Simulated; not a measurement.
The cell of KIO3 (R3m, No. 160). The cell is taken from a calculation's input that goes back to an entry of the Crystallography Open Database (an earlier step may have relaxed or displaced it).

```xyz
15
Lattice="6.3396 0.0000 0.0000 -3.1698 5.4903 0.0000 0.0000 0.0000 7.9242" Properties=species:S:1:pos:R:3 pbc="T T T"
K     0.0000    3.6602    5.3565
I     0.0000    3.6602    1.3207
O     1.3852    2.8604    0.5167
O     0.0000    5.2597    0.5167
O    -1.3852    2.8604    0.5167
K     0.0000    0.0000    0.0737
I     0.0000    0.0000    3.9621
O    -1.7846    4.6905    3.1581
O     0.0000    1.5995    3.1581
O     1.7846    4.6905    3.1581
K     3.1698    1.8301    2.7151
I     3.1698    1.8301    6.6035
O     4.5550    1.0303    5.7995
O     3.1698    3.4296    5.7995
O     1.7846    1.0303    5.7995
```

Bond valence s = exp((R0 − d)/b), R0 fitted to published crystal structures with b = 0.37 Å; R0 in Å: K+–O 2.088; I5+–O 1.973.

Q: Calculate the bond-valence sums (anions within 5 Å).

A:
```tsv
site	x, y, z	formal valence	bond-valence sum	difference
K1	0.333, 0.667, 0.676	+1	0.61	-0.39
I1	0.333, 0.667, 0.167	+5	5.28	0.28
O1	0.479, 0.521, 0.065	−2	1.96	-0.04
```

The global instability index (root mean square of the differences over all atoms) is 0.22 v.u.: above 0.2, which by the usual rule of thumb marks a strained structure, or a parameter that doesn't suit the bond. The cell was not relaxed for this table, and a volume that is off by a few per cent shifts all sums together.

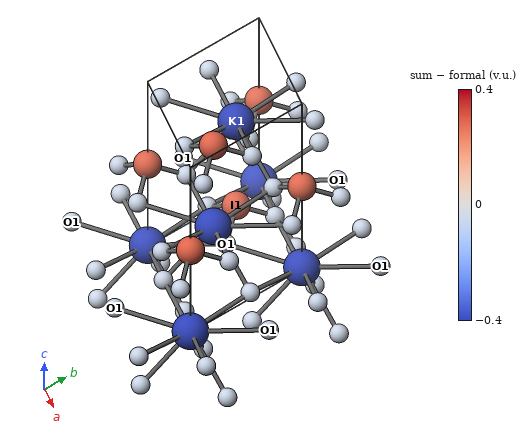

Atoms coloured by sum less the size of the formal valence, view from a free direction.

The run behind this (5 atoms in its input) needed 3.1 min of wall time on 2 threads (processor not recorded). The program was a development build.
